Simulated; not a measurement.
Cell and atoms:

```
Tl
1.0
     4.24340    0.00000    0.00000
     0.00000    4.24340    0.00000
     0.00000    0.00000    4.33000
Tl
4
Direct
  0.00000 0.00000 0.00000
  0.50000 0.50000 0.00000
  0.50000 0.00000 0.50000
  0.00000 0.50000 0.50000
```

Question: Say what kind of structure these coordinates give.

Answer: The element is thallium. Strictly the space group is I4/mmm (No. 139, within 0.01 Å). It is a distorted form of a face-centred cubic structure, space group Fm-3m (No. 225) within 0.25 Å: face-centred cubic (Cu type). The cell holds four atoms. Around each Tl lie twelve Tl in a cuboctahedral arrangement at 3.00 to 3.03 Å. The bonds build a three-dimensional framework.

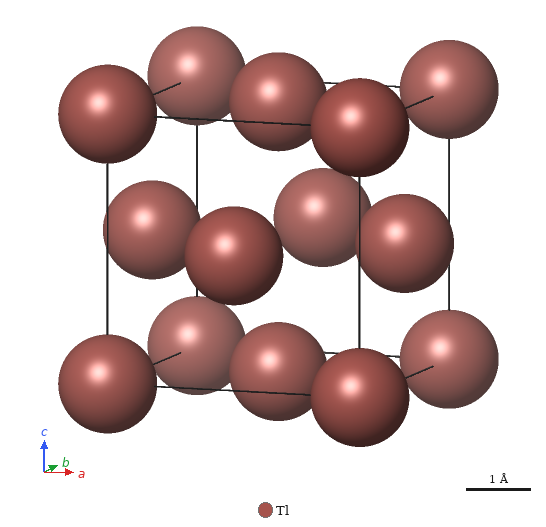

A spheres-only rendering, viewed slightly off an axis. The edges of the drawn cell (a repeat of the simulation cell) are marked. Colours: thallium brown.

The starting point was a structure as deposited in the Crystallography Open Database. The cell was then strained or its atoms displaced on purpose. It was run through an electronic-structure code as a DFT input.

At this level of theory the cell isn't at rest (compressed, at 46 GPa), so its distances can differ from those at equilibrium, the more so the softer the solid.

The run behind this took 9.8 s of wall time on one thread (processor not recorded). The program was a development build.
